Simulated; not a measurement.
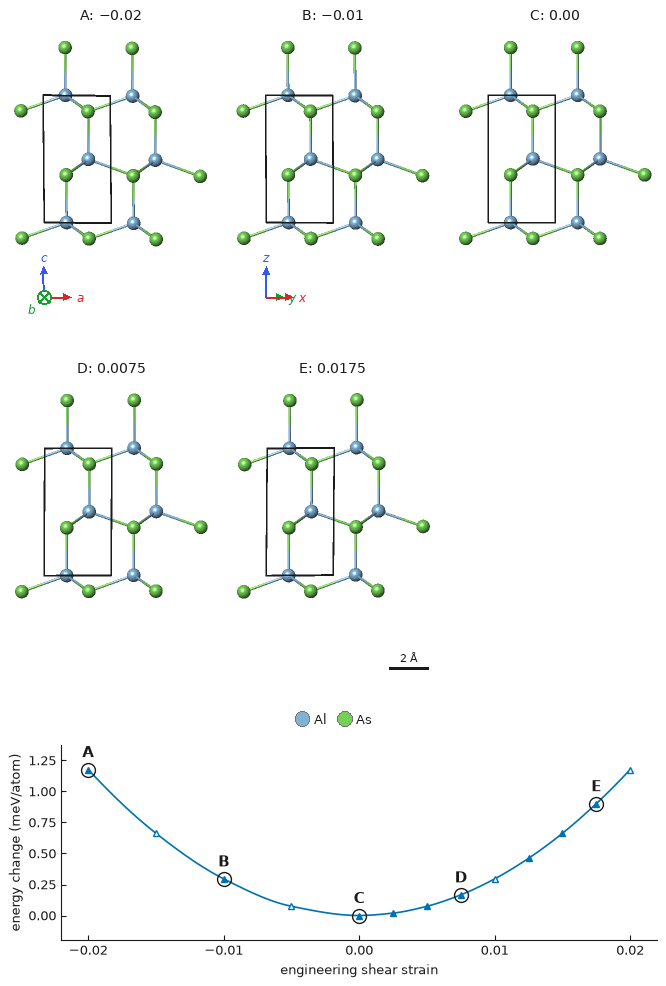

Crystalline AlAs (P6_3mc): the cell is strained in shear in the xz plane, with the atoms kept at their fractional coordinates. x, y and z are the Cartesian axes of the input. The lettered frames are marked on the plot. Hollow markers are points alike by symmetry, not computed again. Style: ball-and-stick. Shown: the cell of the calculation, repeated 2 × 1 × 1 with one cell outlined, along the b axis.

Theory: DFT PBEsol, scalar-relativistic, plane waves, PAW. Set-up: plane-wave cutoff 420 eV; k-point mesh 12 × 12 × 4; occupations gaussian; smearing width 0.05 eV; no spin polarisation. Energies (free energies at the smearing named) are counted from the cell as listed in its source, which wasn't relaxed.

**What does the scan show?**

Of the computed points the lowest is at the strain 0.00, 0.00 meV/atom. The curvature at zero strain, (1/V) d²E/dε², is about 42 GPa; it is C₅₅ with clamped ions. The distortion takes the space group from P6_3mc to Cc. At the strain −0.02 the cell of the drawing goes α 90.0° → 89.4°, β 90.0° → 91.1°.

The computed points:

```
engineering shear strain  energy change (meV/atom)
                 −0.0200                      1.18
                 −0.0150                      0.66
                 −0.0100                      0.30
                 −0.0050                      0.07
                  0.0000                      0.00
                  0.0025                      0.02
                  0.0050                      0.07
                  0.0075                      0.17
                  0.0100                      0.30
                  0.0125                      0.46
                  0.0150                      0.66
                  0.0175                      0.90
                  0.0200                      1.18
```

Points that are alike by symmetry were computed once.

Cost: 9 of the runs behind this (PBEsol single point; inputs of 4 atoms) took 7.6 to 21 s of wall time each (median 21 s), on one thread of Intel Xeon Platinum 8375C (Ice Lake). Launch command: `dft run input.yaml --threads 1 --pin off --max-ram 2560MiB --backend cpu --events-out ev --progress --plain --runs-dir out`. The hosts were shared, and the program was a development build.
